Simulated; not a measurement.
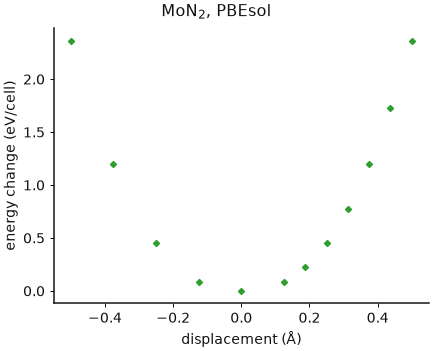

Energy change against displacement for MoN₂, space group P4/mbm (No. 127).

The points at displacement −0.375, −0.125, 0.25 and 0.5 follow from computed ones by symmetry.

The energy rises on both sides of the starting structure, which is therefore the lowest of these points. The energy change is 2.37 eV/cell at displacement −0.5000 Å and 2.37 eV/cell at 0.5000 Å; the lowest computed point is at displacement 0.0000 Å (0.00 eV/cell), and no other minimum shows.

How it was computed, with an electronic-structure code: all atoms of one element of a crystal moved along a line, all else fixed, by plane-wave density functional theory with PAW datasets, free energies less that of the undisturbed cell; scalar-relativistic. Level: PBEsol, no spin polarisation.

- wave cutoff: 420 eV
- k mesh: 12×12×18
- occupations: Gaussian
- smearing width: 0.15 eV
- k shift: (0, 0, 0) (mesh steps)
- start: relaxed
- moved element: N
- direction: (0, 0, 1) (Cartesian unit vector)

Starting cell:
```
CELL_PARAMETERS angstrom
4.28665 0.00000 0.00000
0.00000 4.28665 0.00000
0.00000 0.00000 2.72843
ATOMIC_POSITIONS crystal
Mo 0.50000 0.50000 0.00000
Mo 0.00000 0.00000 0.00000
N 0.88730 0.38730 0.50000
N 0.11270 0.61270 0.50000
N 0.38730 0.11270 0.50000
N 0.61270 0.88730 0.50000
```

Time and hardware: 8 of the runs behind this (PBEsol single point; inputs of 6 atoms) took 30 to 60 s of wall time each (median 41 s), on one thread of Arm Neoverse V1. Launch command: `dft run input.yaml --threads 1 --pin off --max-ram 2560MiB --backend cpu --events-out ev --progress --plain --runs-dir out`. The hosts were shared with other jobs. The program was a development build.
